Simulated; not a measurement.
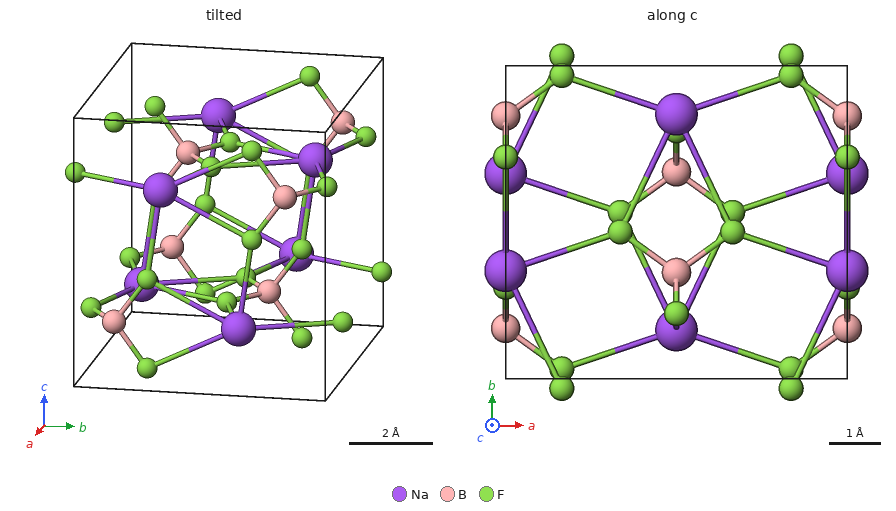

Crystal structure, ball-and-stick style, seen slightly off an axis and along the c axis. The conventional unit cell is outlined; an atom on or near a face, edge or corner is repeated at each equivalent position. Cell: a = 6.80 Å, b = 6.23 Å, c = 6.76 Å, α = 90.00°, β = 90.00°, γ = 90.00°.

The model is a structure as deposited in the Crystallography Open Database, scaled to 98.4 % of the listed volume; its atoms and cell weren't optimised. A calculation with the program used it as input.

### State composition, symmetry and coordination.

The structure is one of NaBF4. It belongs to space group Cmcm (No. 63) and has a base-centred orthorhombic lattice. One cell contains 4 Na, 4 B, 16 F, 24 atoms in all. Na bonds to eight F at about 2.3 to 2.6 Å. Each B has four F in a tetrahedral arrangement at about 1.4 Å. Around each F lie two Na and one B (about 2.3 to 2.6 Å to Na, 1.4 Å to B). With all bonds counted the structure is a three-dimensional framework. Leaving out the bonds to Na, what remains is separate BF4 groups.

Electronic-structure method: unnamed code, DFT, PAW plane waves, PBE. Parameters: an energy cutoff of 420 eV, k-points about 0.23 Å⁻¹ apart, Fermi-Dirac smearing of 0.1 eV, no spin polarisation.

### Classify it as metallic or gapped, with the value.

An insulator at this level, with a gap of 8.10 eV on the k-mesh.

### Predict the Bader charges.

Na +0.92 e; B +2.47 e; F -0.85 e.

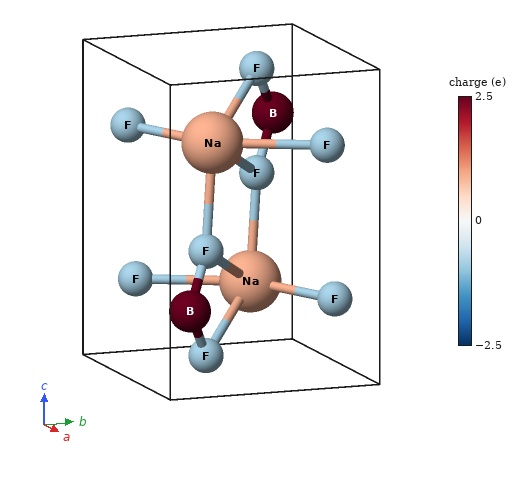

The atoms coloured by those charges. The run's cell of 12 atoms is drawn, so axes and origin can differ from the first picture.

### Is the structure in equilibrium?

No. The largest force is 1.31 eV/Å, on F. The pressure is 6.7 GPa, so the cell would expand.

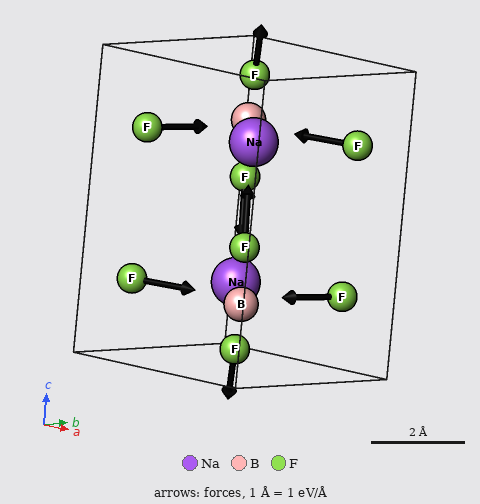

The forces as arrows. The run's cell of 12 atoms is drawn, so axes and origin can differ from the first picture.

The run behind this (12 atoms in its input) took 1.8 min (wall time) on one thread of Arm Neoverse V1. Launch command: `dft run input.yaml --threads 1 --pin off --max-ram 2560MiB --backend cpu --events-out ev --progress --plain --runs-dir out`. The host was shared, and the program was a development build.
